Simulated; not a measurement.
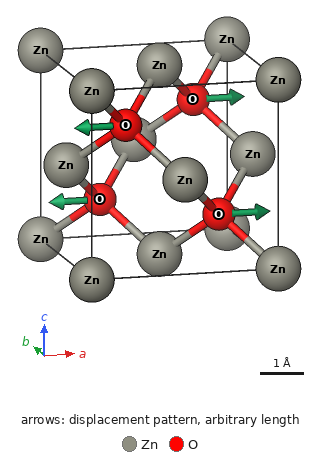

One vibrational mode of solid ZnO at the zone centre of a doubled cell. The green arrows are the displacements of the atoms (eigenvector over the root of the mass), of arbitrary overall length and sign. A ball-and-stick model of the conventional cell (2 times the calculation's cell), seen slightly off an axis. Lengths and directions refer to the drawn axes.

The calculation used an electronic-structure code, DFT PBEsol, scalar-relativistic, plane waves, PAW.

Input file:
```yaml
crystal:
  lattice:
    - [0.0, -2.2743669985, -2.2743669985]
    - [0.0, 2.2743669985, -2.2743669985]
    - [4.5487339971, 0.0, 0.0]
  atoms:
    - { symbol: Zn, position: [0.5, 0.5, 0.5] }
    - { symbol: Zn, position: [0.0, 0.0, 0.0] }
    - { symbol: O, position: [0.0, 0.5, 0.25] }
    - { symbol: O, position: [0.5, 0.0, 0.75] }
basis:
  ecutwfc: 420
kpoints:
  mp_grid: { grid: [10, 10, 8] }
hamiltonian:
  xc: pbesol
scf:
  occupations: { method: gaussian, width: 0.05 }
output:
  eigenvalues: true
phonons:
  method: fd
  supercell: [1, 1, 1]
  amplitude: 0.02
  eigenvectors: true
  dielectric: false
```

Launched with:
```bash
dft run input.yaml --threads 2 --pin off --max-ram 5120MiB --backend cpu --events-out ev --progress --plain --runs-dir out
```

Frequencies are those without the non-analytic (LO–TO) term.

Question: Describe the mode and give its frequency.

Answer: This is a non-degenerate mode at 15.9 THz, the highest level (the three translations aside). The Zn atoms stay at rest; atoms of one kind move against one another, with no net shift of their sublattice. It changes sign from one half of the doubled cell to the other: it belongs to the zone boundary, q = (0, 1/2, 1/2) in the reciprocal vectors of the undoubled cell.

Timing: the PBEsol phonon run behind this took 51 s of wall time on 2 threads of Arm Neoverse V1, with a peak memory of 0.69 GiB. The host was shared with other jobs. The program was a development build.
